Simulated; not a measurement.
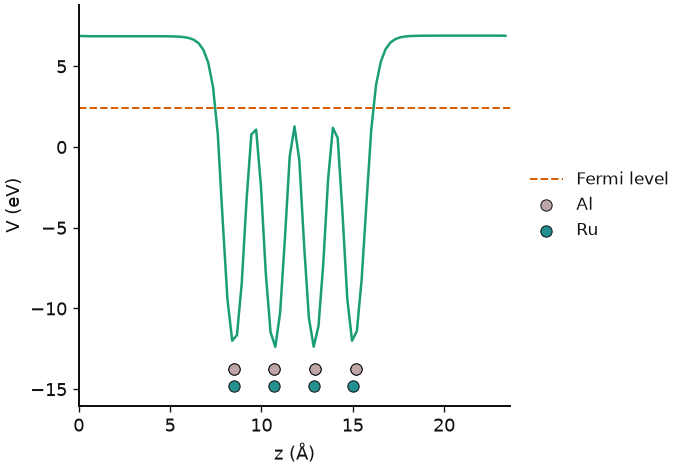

Plane-averaged electrostatic potential energy of an electron across the slab; circles at the bottom mark the heights of the atoms (positions after relaxation).

System: a (110) slab cut from Al$_{2}$Ru (I4/mmm), ended by Al₂Ru planes, 12 atoms in the cell. Starting structure of the relaxation:

```
Al Ru
1.0
     4.41492    0.00000    0.00000
    -2.20746    4.22249    0.00000
     0.00000    0.00000   23.62238
Al Ru
8 4
Direct
  0.84091 0.68181 0.35983
  0.15909 0.31819 0.35983
  0.34091 0.68181 0.45328
  0.65909 0.31819 0.45328
  0.84091 0.68181 0.54672
  0.15909 0.31819 0.54672
  0.34091 0.68181 0.64017
  0.65909 0.31819 0.64017
  0.50000 0.00000 0.35983
  0.00000 0.00000 0.45328
  0.50000 0.00000 0.54672
  0.00000 0.00000 0.64017
```

Level of theory: DFT r2SCAN, scalar-relativistic, plane waves, PAW, no spin polarisation, 7×7×1 k mesh, 500 eV cutoff.

Read off the work function of each face.

The work function is 4.46 eV on the top face and 4.43 eV on the bottom face. The two vacuum levels nearly agree, so the slab has next to no dipole along its normal.

How thick are slab and vacuum?

The outermost atoms are 6.7 Å apart, which leaves 17.0 Å of vacuum in a cell 23.6 Å high.

Timing: a run of the r2SCAN relaxation behind this (12 atoms in its input) took 2.2 min of wall time on 2 threads of Intel Xeon 6975P-C (Granite Rapids), with a peak memory of 1.8 GiB. Command: `dft run input.yaml --threads 2 --pin off --max-ram 5120MiB --backend cpu --events-out ev --progress --plain --runs-dir out`. The host was shared, so the time is rough. The program was a development build.
